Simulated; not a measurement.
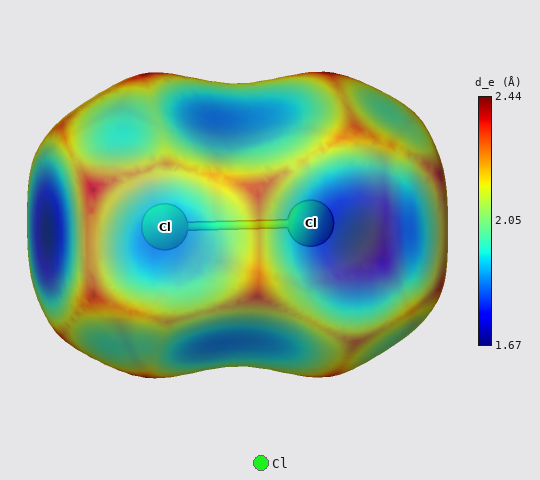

Hirshfeld surface computed for the Cl$_{2}$ molecule in Cl (Cmce, No. 64), coloured by d_e.

The surface is where the fragment's share of the procrystal density (the sum of the densities of spherically averaged neutral Hartree-Fock atoms) equals one half. d_i and d_e are the distances from the surface to the nearest nucleus inside and outside. Van der Waals radii (Alvarez): Cl 1.82 Å.

The cell is taken from a calculation's input that goes back to an entry of the Crystallography Open Database (an earlier step may have relaxed or displaced it).

```yaml
crystal:
  lattice:
    - [6.24000, 0.00000, 0.00000]
    - [0.00000, 4.48000, 0.00000]
    - [0.00000, 0.00000, 8.26000]
  atoms:
    - { symbol: Cl, position: [0.50000, 0.87000, 0.60000] }
    - { symbol: Cl, position: [0.50000, 0.37000, 0.90000] }
    - { symbol: Cl, position: [0.50000, 0.13000, 0.40000] }
    - { symbol: Cl, position: [0.50000, 0.63000, 0.10000] }
    - { symbol: Cl, position: [0.00000, 0.37000, 0.60000] }
    - { symbol: Cl, position: [0.00000, 0.87000, 0.90000] }
    - { symbol: Cl, position: [0.00000, 0.63000, 0.40000] }
    - { symbol: Cl, position: [0.00000, 0.13000, 0.10000] }
```

Q: Which contact with the surroundings is the closest relative to the atoms' sizes?

A: Cl···Cl at 3.34 Å, 92 % of the sum of the van der Waals radii.

Q: How is the surface shared among contacts (both directions of a pair summed)?

A: Cl···Cl 100 %.

Q: Give the size and shape of the surface.

A: It encloses about 55 Å³, has an area of about 75 Å² and a globularity of 0.93 (1 for a sphere).

Time and hardware: the PBEsol single point behind this (16 atoms in its input) took 3.3 s of wall time on 4 threads (processor not recorded). Launch command: `dft run input.yaml --threads 4 --pin off --max-ram 5120MiB --backend cpu --events-out ev --progress --plain --runs-dir out`. The program was a development build.
